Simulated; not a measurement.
## Electronic structure of LuSi15C16 (cell with a defect) in real space

```
CELL_PARAMETERS angstrom
-4.35679 4.35679 -4.35679
4.35679 4.35679 4.35679
4.35679 -4.35679 -4.35679
ATOMIC_POSITIONS crystal
Lu 0.25000 0.25000 0.75000
Si 0.99554 0.50192 0.75000
Si 0.50192 0.25000 0.49554
Si 0.75000 0.75000 0.75000
Si 0.25000 0.50192 0.49554
Si 0.50192 0.99554 0.75000
Si 0.99808 0.74362 0.49808
Si 0.75000 0.25000 0.25000
Si 0.50446 0.50446 0.25638
Si 0.74362 0.99808 0.49808
Si 0.99554 0.25000 0.00192
Si 0.25000 0.75000 0.25000
Si 0.99808 0.99808 0.24362
Si 0.75638 0.50446 0.00446
Si 0.50446 0.75638 0.00446
Si 0.25000 0.99554 0.00192
C 0.25000 0.25000 0.46385
C 0.99793 0.49459 0.49793
C 0.50207 0.25000 0.24665
C 0.75335 0.75335 0.50541
C 0.25000 0.50207 0.24665
C 0.49459 0.99793 0.49793
C 0.00541 0.75335 0.25335
C 0.74665 0.25000 0.00207
C 0.53615 0.53615 0.03615
C 0.75335 0.00541 0.25335
C 0.96385 0.25000 0.75000
C 0.25000 0.74665 0.00207
C 0.99793 0.99793 0.99459
C 0.74665 0.50207 0.75000
C 0.50207 0.74665 0.75000
C 0.25000 0.96385 0.75000
```

Spin-polarised.

The calculation used an electronic-structure code, DFT PBEsol, scalar-relativistic, plane waves, PAW.

Core electrons are frozen (PAW), and the valence fields are smoothed inside the atomic spheres.

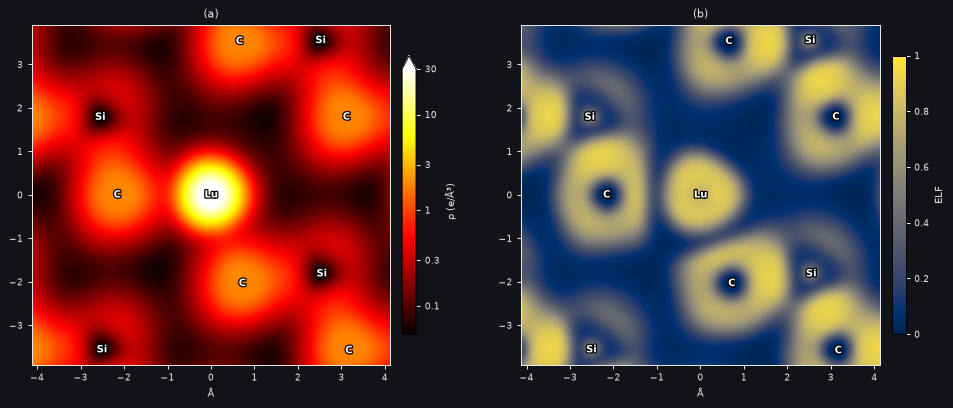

Figure 1. (a) valence pseudo-density; (b) electron localisation function on the (001) plane of the calculation cell.

Question: Interpret the plot.

Answer: The section cuts through Lu, Si and C sites. Si–C (1.84 Å): ρ at the midpoint is about 0.93 e/Å³; the ELF peaks at about 0.90 between the atoms. Lu–C (2.16 Å): ρ at the midpoint is about 0.68 e/Å³; the ELF peaks at about 0.80 in the valence shell of C, 0.6 Å from its nucleus, and is about 0.25 at the midpoint (no localised pair shows between them). Si–C (1.86 Å): the density is about 0.91 e/Å³ at the midpoint; the ELF peaks at about 0.95 between the atoms. Between the atoms the lowest density in this plane is 0.05 e/Å³. The features right at Lu lie inside the PAW spheres, where the map follows smoothed inner orbitals and isn't to be read closely.

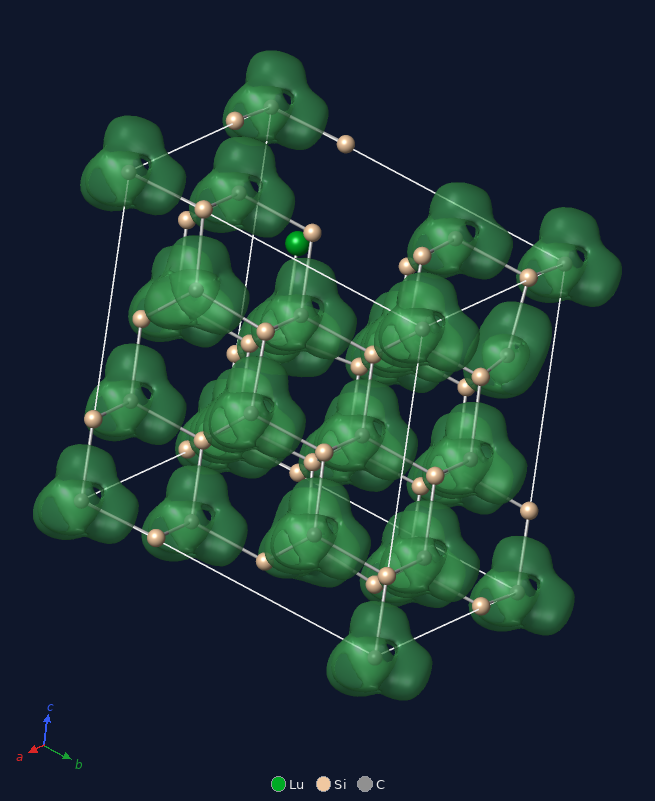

Figure 2. Isosurface of the ELF at 0.7 (green), seen slightly off an axis. Core shells and regions of very low density are left out. Sticks mark near contacts.

Question: What do the ELF domains correspond to?

Answer: The surface consists of 16 regions on C in which the atom's valence shell and bonds are merged, counted in one cell of 32 atoms. Regions shared between cells count once.

Question: Does the calculation make it a metal, or give it a gap?

Answer: It has no gap at the Fermi level in this calculation.

Run time: the PBEsol relaxation behind this (32 atoms in its input) needed 19 s on 8 threads of Arm Neoverse V2, with a peak memory of 1 GiB. The command was `dft run input.yaml --threads 8 --pin off --max-ram 16384MiB --backend cpu --events-out ev --progress --plain --runs-dir out`. The host was shared, and the program was a development build.
